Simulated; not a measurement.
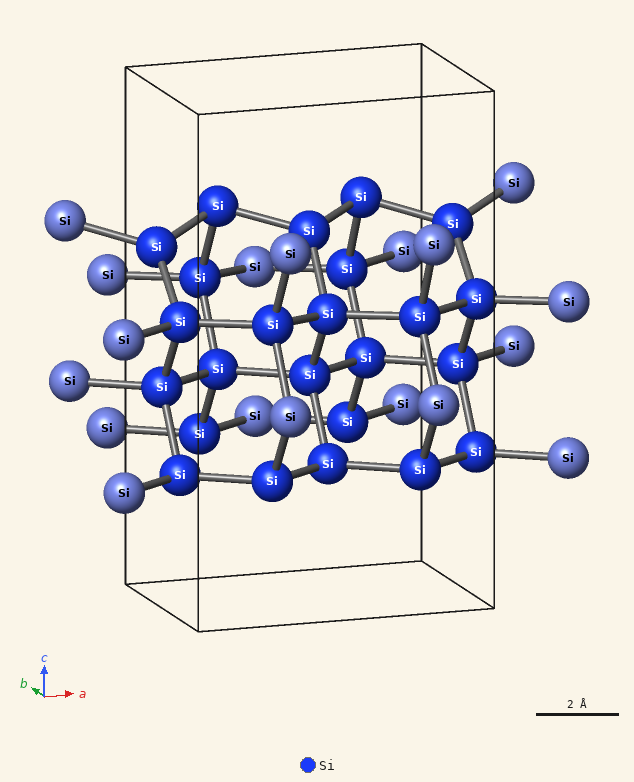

The input geometry (ball-and-stick view of the cell of the calculation, with the vacuum cut short, seen slightly off an axis; neighbours outside the cell are drawn fainter). Near neighbours in the crystal (not all of them lie inside the picture): Si has 3 Si at 2.32 to 2.37 Å; Si has 4 Si at 2.32 to 2.40 Å.

## Si: single-point calculation

The run: single-point calculation of Si (slab, 16 atoms in the cell). Method and program: DFT PBE+D3(BJ), scalar-relativistic, plane waves, PAW, no spin polarisation.

The structure derives from an entry of the Crystallography Open Database. It belongs to a series of runs on one base structure; here: the slab at its places in the relaxed adsorbed structure. Figures and captions count atoms from 1; the log counts them from 0 in places.

### Input
```yaml
crystal:
  lattice:
    - [7.6671877233, 0.0, 0.0]
    - [0.0, 5.4215204318, 0.0]
    - [0.0, 0.0, 25.1072907925]
  atoms:
    - { symbol: Si, position: [0.25, 0.0, 0.3186325464] }
    - { symbol: Si, position: [0.75, 0.0, 0.3186325464] }
    - { symbol: Si, position: [0.5, 0.25, 0.3186325464] }
    - { symbol: Si, position: [0.0, 0.25, 0.3186325464] }
    - { symbol: Si, position: [0.5, 0.5, 0.3949767823] }
    - { symbol: Si, position: [0.0, 0.5, 0.3949767823] }
    - { symbol: Si, position: [0.75, 0.75, 0.3949767823] }
    - { symbol: Si, position: [0.25, 0.75, 0.3949767823] }
    - { symbol: Si, position: [0.7483804932, 0.001082443, 0.4717833171] }
    - { symbol: Si, position: [0.2486124426, -0.0122831442, 0.4755408975] }
    - { symbol: Si, position: [8.5678e-06, 0.2443545936, 0.4719601071] }
    - { symbol: Si, position: [0.4962753407, 0.2412390012, 0.4687599463] }
    - { symbol: Si, position: [-0.0005556989, 0.5711595587, 0.5317783496] }
    - { symbol: Si, position: [0.5048185786, 0.527714443, 0.5378787582] }
    - { symbol: Si, position: [0.2545741794, 0.7689890237, 0.55729799] }
    - { symbol: Si, position: [0.744429957, 0.7895418115, 0.5536602411] }
basis:
  ecutwfc: 420
kpoints:
  mp_grid: { grid: [2, 3, 1] }
hamiltonian:
  xc: pbe
  dispersion: d3bj
scf:
  occupations: { method: gaussian, width: 0.05 }
output:
  forces: true
  eigenvalues: true
  write_density: true
  volumetric_format: npy
efield:
  axis: 3
  dipole_correction: true
  ramp_width: 0.04
```

Launched with:
```bash
dft run input.yaml --threads 2 --pin off --max-ram 5120MiB --backend cpu --events-out ev --progress --plain --runs-dir out
```

### What the program printed
```
Engine: dft, aarch64-unknown-linux-gnu
Pseudopotentials: kind: paw
Pseudopotential: Si, paw, valence charge 4, recommended cutoff 420 eV (normal), Si.paw
Functional definition: PBE
  parameter kappa = 0.804
  parameter beta = 0.06672455060314922
  exchange = pbe_x(kappa = kappa, mu = beta*pi^2/3)
  correlation = pbe_c(beta = beta)
Crystal: 16 atoms, lattice volume = 1043.655 Å³
Basis set: ecut = 420 eV, 20337 PW (Γ), exchange–correlation on 108×80×360 points (8 copies of the dense FFT grid, shifted against one another)
Bands: 48, of which v1, the nominal top of the filled ones, is band 32 counted from 1 (31 counted from 0)
Symmetry: 1 space group operations
Space group: P1 (ITA 1), of the structure as read, at distance tolerance 1.0e-4 Å
k-points: 4 of 6 (time reversal used)
Non-local potential: Si, projectors of the file, l = 0: 2, l = 1: 2, l = 2: 2
PAW form: soft (Blöchl's): semilocal exchange-correlation on the pseudo side does not see the compensation charge
PAW one-centre angular grid: Si, 110 points (default); XC on 64 Gauss nodes
Initial density: superposition of atomic densities (neutral atoms: chi_scale 0, normalization atom), corrected by the library's trained network
Initial wavefunctions: pseudopotential atomic-orbital guess
Functional: x = pbe(κ = 0.804, μ = 0.2195149727645171), c = pbe(β = 0.06672455060314922)
SCF iter   1: F=—  HF=-10168.203114 eV  |F-HF|=—  |Δ(HF+E_count)|=         —  Δρ=3.87e-3  dr2=7.94e-1  ethr=1.77e-3  p=0.033 e·Å  D=5.76e-3 V/Å  ΔV_dip=-0.14 eV  dr2_dipole=2.02e-1  V_vac-E_F(+/−)=4.72/4.86 eV  ⟨swp⟩=8.8  Hψ=1175  notcnv=0  defer=7
efield: sawtooth ramp at fractional position 0.9180 (placed from the atoms, in the widest stretch of the axis that holds none; the zero of the levels goes with the place), width 0.0400; the density the first Hamiltonian is built on has a dipole p = 0.033 e·Å; the dipole correction subtracts the counter field D = 5.76e-3 V/Å, which shifts the + side's vacuum level by -0.14 eV against the − side's; the planar-averaged density in the ramp window peaks in size at 6.4e-7 e/Å³
preconditioner: auto → LDOS  [insulator: Δε(μ)=0.099 eV  Ē_g=7.143 eV  σ=0.050 eV  W_gap=0.83  n_scr=94 (ndim 8)  ℏωp=9.2 eV  f_vac=0.594  D(μ)=4.11/eV (n_scr^D=8)  ε∞_Penn≈2.7  β→1.0]
SCF iter   2: F=—  HF=-10168.142751 eV  |F-HF|=—  |Δ(HF+E_count)|=   6.04e-2  Δρ=1.45e-3  dr2=8.39e-2  ethr=1.24e-3  p=-0.011 e·Å  D=-1.95e-3 V/Å  ΔV_dip=0.05 eV  dr2_dipole=1.38e-2  V_vac-E_F(+/−)=4.88/4.83 eV  ⟨swp⟩=1.8  Hψ=228  notcnv=0  defer=31
SCF iter   3: F=—  HF=-10168.136621 eV  |F-HF|=—  |Δ(HF+E_count)|=   6.13e-3  Δρ=5.34e-4  dr2=1.12e-2  ethr=1.31e-4  p=0.001 e·Å  D=1.90e-4 V/Å  ΔV_dip=-0.00 eV  dr2_dipole=1.92e-3  V_vac-E_F(+/−)=4.84/4.85 eV  ⟨swp⟩=2.0  Hψ=260  notcnv=0  defer=40
SCF iter   4: F=—  HF=-10168.136014 eV  |F-HF|=—  |Δ(HF+E_count)|=   6.07e-4  Δρ=1.93e-4  dr2=1.17e-3  ethr=1.75e-5  p=-0.002 e·Å  D=-3.36e-4 V/Å  ΔV_dip=0.01 eV  dr2_dipole=3.11e-5  V_vac-E_F(+/−)=4.85/4.84 eV  ⟨swp⟩=2.5  Hψ=262  notcnv=0  defer=40
SCF iter   5: F=—  HF=-10168.135976 eV  |F-HF|=—  |Δ(HF+E_count)|=   3.77e-5  Δρ=6.19e-5  dr2=9.11e-5  ethr=1.83e-6  p=-0.003 e·Å  D=-4.67e-4 V/Å  ΔV_dip=0.01 eV  dr2_dipole=1.36e-6  V_vac-E_F(+/−)=4.86/4.84 eV  ⟨swp⟩=2.2  Hψ=261  notcnv=0  defer=40
SCF iter   6: F=—  HF=-10168.136010 eV  |F-HF|=—  |Δ(HF+E_count)|=   3.45e-5  Δρ=1.81e-5  dr2=7.20e-6  ethr=1.42e-7  p=-0.003 e·Å  D=-4.71e-4 V/Å  ΔV_dip=0.01 eV  dr2_dipole=1.07e-7  V_vac-E_F(+/−)=4.86/4.84 eV  ⟨swp⟩=2.2  Hψ=300  notcnv=0  defer=40
SCF iter   7: F=—  HF=-10168.136015 eV  |F-HF|=—  |Δ(HF+E_count)|=   4.17e-6  Δρ=6.77e-6  dr2=1.67e-6  ethr=1.12e-8  p=-0.003 e·Å  D=-4.67e-4 V/Å  ΔV_dip=0.01 eV  dr2_dipole=1.77e-7  V_vac-E_F(+/−)=4.86/4.84 eV  ⟨swp⟩=2.2  Hψ=263  notcnv=0  defer=40
SCF iter   8: F=—  HF=-10168.136015 eV  |F-HF|=—  |Δ(HF+E_count)|=   4.82e-7  Δρ=2.74e-6  dr2=2.24e-7  ethr=2.61e-9  p=-0.003 e·Å  D=-4.63e-4 V/Å  ΔV_dip=0.01 eV  dr2_dipole=2.85e-9  V_vac-E_F(+/−)=4.86/4.84 eV  ⟨swp⟩=3.0  Hψ=264  notcnv=0  defer=40
SCF iter   9: F=-10168.136015 eV  HF=-10168.136015 eV  |F-HF|=1.52e-9  |Δ(HF+E_count)|=   9.55e-8  Δρ=1.05e-6  dr2=4.29e-8  ethr=1.56e-10  p=-0.003 e·Å  D=-4.56e-4 V/Å  ΔV_dip=0.01 eV  dr2_dipole=3.50e-11  V_vac-E_F(+/−)=4.86/4.85 eV  ⟨swp⟩=21.0  Hψ=1351  notcnv=0
SCF 1 converged in 9 iterations: F = -10168.136015 eV  dr2 = 4.29e-8
  greatest PAW one-centre occupation: 0.674 electrons in one spin orbital (limit 2), on the Si atom at site 15 (counted from 0), in its partial waves of l = 0
SCF converged after 9 iterations
Free energy (F): -10168.136015 eV
Harris-Foulkes:  -10168.136015 eV  (|F-HF|=1.52e-9)
Internal energy: -10168.123358 eV  (E = F + TS)
E sigma→0 (E₀):  -10168.129687 eV
Entropy (-TS):   -0.012657 eV (-0.791 meV/atom)
Fermi energy:    -1.457138 eV
Dipole field:    D = -0.000459 V/Å  (p = -0.002650 e·Å, saw-weighted, corrected)
Work function:   Φ+ = 4.8567 eV   Φ− = 4.8452 eV
Levels:          The Fermi level and band energies are counted from a zero that moves with the ramp; work functions are not
--- Per-component energies (eV) ---
  E_band       = -394.809513
  E_kinetic    = 628.458802
  E_local      = -18602.101745  (includes V_loc(G=0)·N_el)
  E_nonlocal   = 416.447160
  E_hartree    = 8966.547202
  E_xc         = -873.304319
  E_vxc        = -734.137242  (∫ρ·V_xc dr)
  E_paw        = -8201.353407  (= ΣΔE_a)
  E_vpaw       = -36.575443  (= ΣTr[D̂ρ^β])
  E_aug_tail   = 0.000103  (compensation charges beyond the density's cutoff)
  E_efield     = 0.000001  (sawtooth field / dipole correction)
  E_vefield    = -0.003891  (∫n·V_field dr)
  E_ewald      = 7501.419482
  E_disp       = -4.236636  (pairwise vdW)
  E_smearing   = -0.012657  (= −TS)
  E_closure    = -0.000000  (closes the sum)
  Σ components = -10168.136015   (vs F -10168.136015, Δ=0.00e0)
--- Forces (eV/Å), atoms counted from 1 ---
  atom   1  Si    -0.02880673     0.37385631     0.51109798
  atom   2  Si     0.03451465     0.39647688     0.50503248
  atom   3  Si    -0.01760819    -0.37133721    -0.04795274
  atom   4  Si     0.00435037    -0.38554022    -0.12473897
  atom   5  Si    -0.06846115     0.28844393    -0.28017162
  atom   6  Si     0.06450260     0.03140603    -0.03469350
  atom   7  Si     0.03726110    -0.21455690    -0.35278868
  atom   8  Si    -0.03967334    -0.08610734    -0.17624494
  atom   9  Si    -0.00230750    -0.03551826     0.13083378
  atom  10  Si    -0.06458955    -0.00364563    -0.02978080
  atom  11  Si     0.07170002    -0.09256506    -0.06091242
  atom  12  Si     0.00170769    -0.10855780     0.42093977
  atom  13  Si    -0.09398387     0.13000166    -0.15055491
  atom  14  Si    -0.18411341     0.40109334    -0.37404848
  atom  15  Si     0.14213606    -0.06788745    -0.02754882
  atom  16  Si     0.14336685    -0.25555944     0.09158113
  max |Σ_I F_I| component: 4.93e-5 eV/Å
--- Band table (eV) ---
  k-point 0: bands = ["-13.0738", "-11.8390", "-11.0745", "-10.9292", "-10.2911", "-9.7258", "-9.6944", "-9.4219", "-8.8107", "-8.0733", "-8.0334", "-7.2905", "-7.1209", "-7.0575", "-5.2906", "-5.1957", "-5.0043", "-4.7837", "-4.7420", "-4.4503", "-4.0696", "-3.9972", "-3.6832", "-3.6578", "-3.5881", "-3.1194", "-2.4658", "-2.2899", "-2.1333", "-2.0344", "-1.5954", "-1.5106", "-1.4471", "-1.1813", "-0.9432", "-0.4263", "-0.0334", "0.3320", "0.3941", "0.5777", "0.6517", "0.8353", "1.1224", "1.5621", "1.5854", "1.6119", "2.1069", "2.4431"]
  k-point 1: bands = ["-12.6036", "-11.5058", "-11.2083", "-10.8473", "-10.7375", "-10.6408", "-9.5614", "-9.5046", "-8.3264", "-8.1499", "-8.0255", "-7.8923", "-7.6183", "-7.1460", "-6.0970", "-4.8960", "-4.7164", "-4.5552", "-4.4627", "-4.3059", "-3.8573", "-3.6357", "-3.5958", "-3.4895", "-3.2563", "-2.8854", "-2.4860", "-2.3148", "-2.1491", "-2.0739", "-1.7366", "-1.4967", "-1.3301", "-1.2040", "-0.9644", "-0.7313", "0.3090", "0.7347", "0.7642", "0.9949", "1.1267", "1.3320", "1.5236", "1.5993", "1.9260", "2.3257", "2.4365", "2.4845"]
  k-point 2: bands = ["-12.5523", "-12.5052", "-11.2963", "-11.2675", "-9.7443", "-9.7041", "-9.2778", "-9.2117", "-8.8457", "-8.8211", "-7.8300", "-7.7741", "-5.7938", "-5.7342", "-5.4880", "-5.4450", "-4.8063", "-4.7571", "-4.6992", "-4.5679", "-4.4960", "-4.4191", "-4.2827", "-4.2482", "-3.5048", "-3.4509", "-3.3533", "-3.2960", "-2.2858", "-2.2127", "-1.9959", "-1.9794", "-1.3240", "-1.1474", "-0.2046", "-0.0859", "0.3715", "0.4530", "1.2869", "1.3408", "1.4429", "1.5578", "1.6842", "1.7739", "1.9666", "2.0616", "2.3916", "2.5863"]
  k-point 3: bands = ["-12.1037", "-12.0581", "-10.9797", "-10.9630", "-10.7798", "-10.7505", "-10.1176", "-10.1053", "-7.6746", "-7.6140", "-7.5022", "-7.4767", "-6.6305", "-6.5161", "-5.8179", "-5.7861", "-5.0619", "-5.0460", "-4.9140", "-4.8592", "-4.2227", "-4.2075", "-3.7579", "-3.7199", "-3.4556", "-3.4372", "-2.9725", "-2.9484", "-2.0116", "-1.9816", "-1.6046", "-1.5238", "-1.2745", "-1.2375", "-0.7311", "-0.4332", "0.9188", "1.0128", "1.4215", "1.4522", "1.8171", "1.8803", "2.1050", "2.1594", "2.5548", "2.6517", "2.9169", "2.9351"]
```

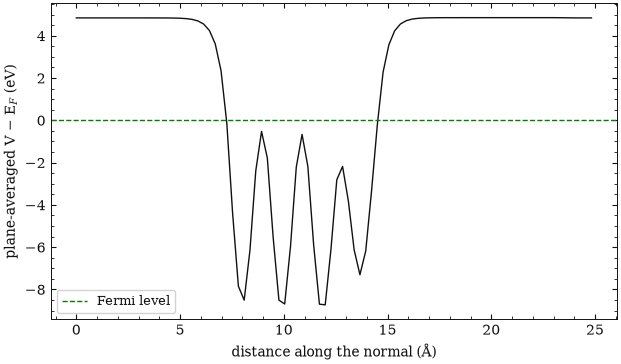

Plane average of the electrostatic potential energy of an electron across the cell, from the Fermi level. The vacuum level lies 4.86 eV above the Fermi level.

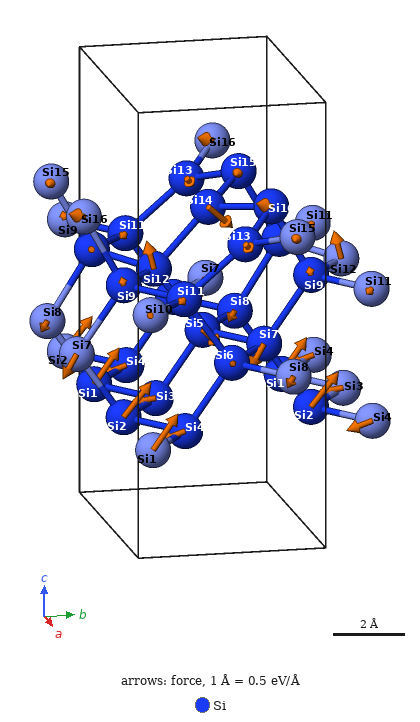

Forces on the atoms as orange arrows (ball-and-stick view of the cell of the calculation, with the vacuum cut short, seen slightly off an axis; neighbours outside the cell are drawn fainter; atoms are numbered from 1 in the order of the input). The largest act on Si2 (0.64 eV/Å); Si1 (0.63 eV/Å); Si14 (0.58 eV/Å); Si12 (0.43 eV/Å), among others. The geometry is not a stationary point of this energy.

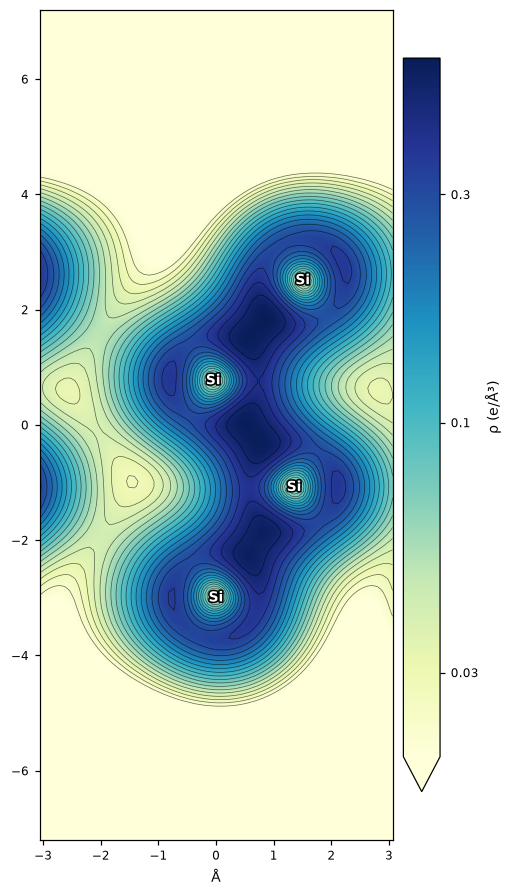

Valence charge density (pseudo) on the (100) plane of the calculation cell, a cut from vacuum to vacuum. The plane passes through Si nuclei. Si–Si (2.35 Å): ρ is about 0.53 e/Å³ halfway, a local maximum along the line. Si–Si (2.35 Å): ρ at the midpoint is about 0.53 e/Å³, a local maximum along the line. The density dies away to nearly zero in the vacuum. The fields are those of the smooth PAW valence density.

### Key numbers

- outcome: converged
- electrons treated: 64
- free energy: −10168.1360 eV
- vacuum level above the Fermi level, top face: 4.86 eV
- vacuum level above the Fermi level, bottom face: 4.85 eV
- Fermi energy: −1.457 eV
- gap on the k-point mesh: 0.05 eV
- vacuum level above the Fermi level (upper face): 4.86 eV
- largest force (length of the vector): 0.643 eV/Å
- hardware: 2 threads of Arm Neoverse V1, 24 GiB of memory available, shared host
- wall time: 12 s (CPU time 22 s)
- peak memory: 0.93 GiB
